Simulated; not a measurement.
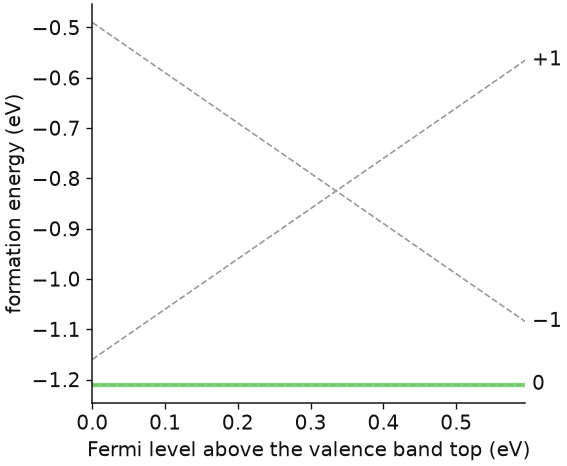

Formation energy of each charge state against the Fermi level for substitution (removed Te, added O) in Te₂Mo. The thick line follows the lowest charge state; the axis spans the host's computed gap.

Of the charges run, 0 is the lowest at every Fermi level in the gap, so no transition level between them lies inside it. Of the charges run, the lowest is 0 at the valence band top, 0 at mid-gap and 0 at the conduction band bottom, 0.59 eV higher. With the Fermi level at mid-gap the formation energy is −1.2 eV against the elements' standard states.

Calculation: charge states of a point defect in a periodic supercell, each relaxed, energies over the elements' standard states with the Fermi level at the host's valence band top, point-charge and potential alignment terms added, no band filling term, levels over that top; plane waves with PAW datasets; energies extrapolated to zero smearing. Level: PBE with D3(BJ), allowed.

host atoms in supercell 24; wave cutoff 420 eV; k mesh 3×3×2; occupations Gaussian; smearing width 0.01 eV; k shift (0, 0, 0.5) (mesh steps); start displacement 0.05 Å; defect kind substitution; removed element Te; added element O; defect place (0.3333, 0.6667, 0.1174) (fraction of the host cell vector); host gap 0.595 eV; static dielectric xx yy zz (22.47, 22.47, 13.2).

Cell as given: a = 3.497 Å, b = 3.497 Å, c = 13.702 Å, α = 90.00°, β = 90.00°, γ = 120.00°; 6 atoms.

Keep in mind: a crossing between the sampled k points may be missed; charged cell in a neutralising background; coarse k mesh; fractional moment from partly filled bands; narrow smearing for a metal; odd k mesh can miss points on the zone edge; potential alignment in doubt; random start near the defect, other minima possible; small supercell; starting moments lost.

Wall-clock times with 24 atoms in the input: PBE+D3(BJ) single point, 3.8 s on 4 threads of Intel Xeon 6975P-C (Granite Rapids); PBE+D3(BJ) relaxation (3 runs), 7.5 to 16 min each on 4 threads of Arm Neoverse V2. Launch command: `dft run input.yaml --threads 4 --pin off --max-ram 10240MiB --backend cpu --events-out ev --progress --plain --runs-dir out`. Each time covers all that its run computed. The machines were shared, so the times are rough. The program was a development build.
